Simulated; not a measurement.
# Calculations on SiC

Part 1: Relaxation

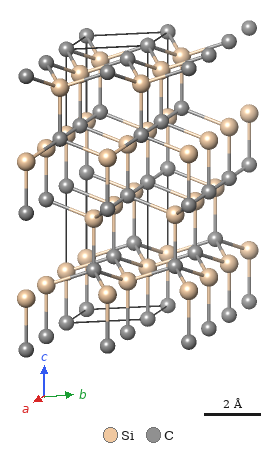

Solid SiC (set up in P6_3mc), before the relaxation. The picture is a ball-and-stick view of the cell of the calculation, repeated 3 × 2 × 1 with one cell outlined, seen slightly off an axis.

These are results of an electronic-structure code, DFT PBE, scalar-relativistic, plane waves, PAW, not measurements.

Input file:
```yaml
crystal:
  lattice:
    - [3.0756941497, 0.0, 0.0]
    - [-1.5378470748, 2.6636292679, 0.0]
    - [0.0, 0.0, 10.07064648]
  atoms:
    - { symbol: Si, position: [0.66666667, 0.33333333, 0.93784198] }
    - { symbol: Si, position: [0.33333333, 0.66666667, 0.43784198] }
    - { symbol: Si, position: [0.0, 0.0, 0.68789438] }
    - { symbol: Si, position: [0.0, 0.0, 0.18789438] }
    - { symbol: C, position: [0.66666667, 0.33333333, 0.74980259] }
    - { symbol: C, position: [0.33333333, 0.66666667, 0.24980259] }
    - { symbol: C, position: [0.0, 0.0, 0.50046005] }
    - { symbol: C, position: [0.0, 0.0, 0.00046005] }
basis:
  ecutwfc: 420
kpoints:
  mp_grid: { grid: [12, 12, 4] }
hamiltonian:
  xc: pbe
scf:
  occupations: { method: gaussian, width: 0.02 }
output:
  forces: true
  stress: true
  eigenvalues: true
relax:
  adjacent_minimum: "off"
  f_tol: 0.005
  max_steps: 80
  cell: { stress_tol: 0.05 }
```

Launched with:
```bash
dft run input.yaml --threads 2 --pin off --max-ram 5120MiB --backend cpu --events-out ev --progress --plain --runs-dir out
```

Where does the relaxation end?

Answer. No atom moves by more than 0.005 Å relative to the cell. The drawn cell changes as follows: a = b 3.076 → 3.094 Å (+0.6 %), c 10.071 → 10.129 Å (+0.6 %); the volume changes by +1.8 %. Among the contacts that change: Si3–C5 1.882 → 1.893 Å, Si1–C8 1.884 → 1.896 Å, Si1–C5 1.894 → 1.905 Å. The space group stays P6_3mc (No. 186). Over 5 accepted moves (7 points after the start) the energy falls by 2.2 meV per atom. Largest force component: 0.0062 eV/Å at the start, 0.00011 eV/Å at the end. Pressure: 3.92 GPa at the start and 0.00 GPa at the end. The SCF was repeated twice at an unchanged geometry on a basis and grid sized afresh for the cell, which shifted the energy by 0.4 meV per atom at most. The run took 22 s on 2 threads of Intel(R) Xeon(R) 6975P-C (Granite Rapids), with other jobs on the host, peak memory 0.45 GiB.

Part 2: Relaxation

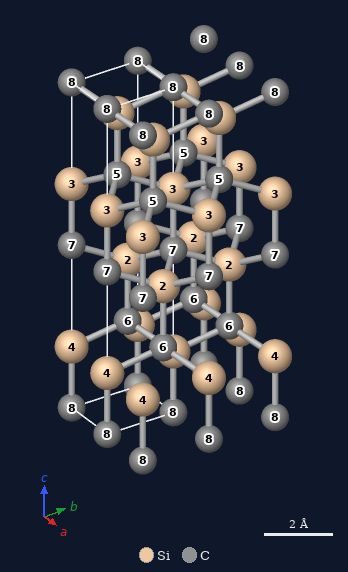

Starting structure of a crystal of SiC (set up in P6_3mc). Style: ball-and-stick. Shown: the cell of the calculation, repeated 2 × 2 × 1 with one cell outlined, slightly off an axis.

Level of theory: DFT PBE, scalar-relativistic, plane waves, PAW; settings changed.

The input:
```yaml
crystal:
  lattice:
    - [3.0756941497, 0.0, 0.0]
    - [-1.5378470748, 2.6636292679, 0.0]
    - [0.0, 0.0, 10.07064648]
  atoms:
    - { symbol: Si, position: [0.66666667, 0.33333333, 0.93784198] }
    - { symbol: Si, position: [0.33333333, 0.66666667, 0.43784198] }
    - { symbol: Si, position: [0.0, 0.0, 0.68789438] }
    - { symbol: Si, position: [0.0, 0.0, 0.18789438] }
    - { symbol: C, position: [0.66666667, 0.33333333, 0.74980259] }
    - { symbol: C, position: [0.33333333, 0.66666667, 0.24980259] }
    - { symbol: C, position: [0.0, 0.0, 0.50046005] }
    - { symbol: C, position: [0.0, 0.0, 0.00046005] }
basis:
  ecutwfc: 420
  ecutrho_ratio: 6
kpoints:
  mp_grid: { grid: [12, 12, 4] }
hamiltonian:
  xc: pbe
scf:
  occupations: { method: gaussian, width: 0.02 }
  algorithm: density_mixing
output:
  forces: true
  eigenvalues: true
  stress: true
relax:
  adjacent_minimum: "off"
  f_tol: 0.005
  max_steps: 80
  cell: { stress_tol: 0.05 }
```

Command:
```bash
dft run input.yaml --threads 2 --pin off --max-ram 5120MiB --backend cpu --events-out ev --progress --plain --runs-dir out
```

Question: What does the optimiser find from here?

Answer: The energy falls by 2.2 meV per atom in 5 accepted moves (7 points after the start). Largest force component: 0.0062 eV/Å at the start, 0.00011 eV/Å at the end. The pressure goes from 3.92 to 0.00 GPa. At 2 points the geometry stayed and the basis and grid were re-selected for the new cell (energy shift of 0.4 meV per atom at most each time). No atom moves by more than 0.005 Å relative to the cell. Cell: a = b 3.076 → 3.094 Å (+0.6 %), c 10.071 → 10.129 Å (+0.6 %). Volume +1.8 %. Near-neighbour distances that change, for instance: Si3–C5 1.882 → 1.893 Å, Si1–C8 1.884 → 1.896 Å, Si1–C5 1.894 → 1.905 Å. The space group stays P6_3mc (No. 186).

History of the run:

| step | E − E(0), meV/atom | largest force component, eV/Å | pressure, GPa | volume, Å³/atom | note |
| --- | --- | --- | --- | --- | --- |
| 0 | 0.00 | 0.0062 | 3.92 | 10.313 |  |
| 1 | -1.56 | 0.0058 | 1.78 | 10.411 |  |
| 2 | -1.87 | 0.0003 | 0.04 | 10.493 |  |
| 3 | -1.87 | 0.0034 | 0.00 | 10.495 |  |
| 4 | -1.87 | 0.0003 | 0.00 | 10.495 |  |
| 5 | -2.22 | 0.0003 | 0.06 | 10.495 | same geometry, new basis |
| 6 | -2.22 | 0.0001 | 0.00 | 10.498 |  |
| 7 | -2.23 | 0.0001 | 0.00 | 10.498 | same geometry, new basis |

Part 3: Scan

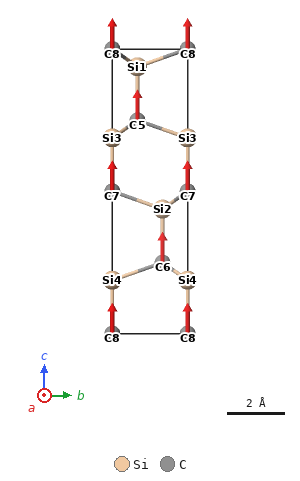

Energy scan for crystalline SiC (P6_3mc), in which the whole C sublattice is shifted rigidly, along Cartesian [0 0 1], all else fixed. The picture shows the reference cell. The red arrows give the direction of positive displacement. The picture is a ball-and-stick view of the cell of the calculation, repeated 1 × 1 × 1 with one cell outlined, seen along the a axis.

Theory: DFT PBE, scalar-relativistic, plane waves, PAW. Settings: plane-wave cutoff 420 eV; k-point mesh 12 × 12 × 4; occupations gaussian; smearing width 0.05 eV; no spin polarisation. Energies (free energies at the smearing named) are counted from the relaxed crystal.

Input file:
```yaml
crystal:
  lattice:
    - [3.0941201807, 0.0, 0.0]
    - [-1.5470600903, 2.6795866789, 0.0]
    - [0.0, 0.0, 10.1293391985]
  atoms:
    - { symbol: Si, position: [0.6666666667, 0.3333333333, 0.9378441878] }
    - { symbol: Si, position: [0.3333333333, 0.6666666667, 0.4378441878] }
    - { symbol: Si, position: [0.0, 0.0, 0.6878995565] }
    - { symbol: Si, position: [0.0, 0.0, 0.1878995565] }
    - { symbol: C, position: [0.6666666667, 0.3333333333, 0.7498074459] }
    - { symbol: C, position: [0.3333333333, 0.6666666667, 0.2498074459] }
    - { symbol: C, position: [0.0, 0.0, 0.5004478098] }
    - { symbol: C, position: [0.0, 0.0, 0.0004478098] }
basis:
  ecutwfc: 420
kpoints:
  mp_grid: { grid: [12, 12, 4] }
hamiltonian:
  xc: pbe
scf:
  occupations: { method: gaussian, width: 0.05 }
output:
  forces: true
  stress: true
  eigenvalues: true
  write_density: true
  write_potential: true
  elf: true
  volumetric_format: npy
```

Run as
```bash
dft run input.yaml --threads 2 --pin off --max-ram 5120MiB --backend cpu --events-out ev --progress --plain --runs-dir out
```

Q: Give the energy at each point (the displacement: −0.1000, −0.0750, −0.0500, −0.0250, 0.0000, 0.0250, 0.0500, 0.0750, 0.0875, 0.1000 Å).

A:
| displacement (Å) | ΔE (meV/cell) |
| --- | --- |
| −0.1000 | 311 |
| −0.0750 | 181 |
| −0.0500 | 84 |
| −0.0250 | 22 |
| 0.0000 | 0 |
| 0.0250 | 23 |
| 0.0500 | 96 |
| 0.0750 | 224 |
| 0.0875 | 311 |
| 0.1000 | 413 |

The lowest computed point lies at the displacement 0.00 Å (0 meV/cell). At the ends of the scan the energy is 311 meV/cell (−0.10 Å) and 413 meV/cell (0.10 Å). A fit over the points gives a curvature at zero of about 72 eV/Å² per cell. The well is lopsided: at ±0.1000 Å the energy is 1.3 times higher on the positive side. At the highest point the shortest interatomic distance is 1.80 Å, against 1.89 Å in the reference. The distortion keeps the space group P6_3mc.

The computed profile:

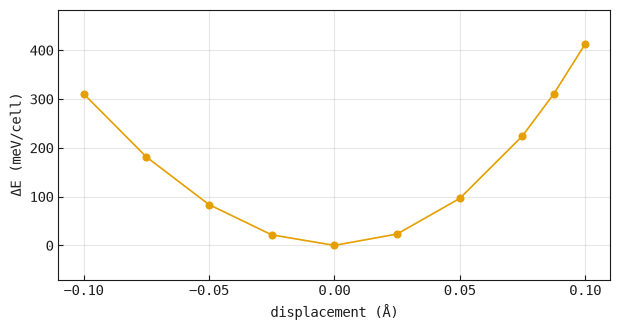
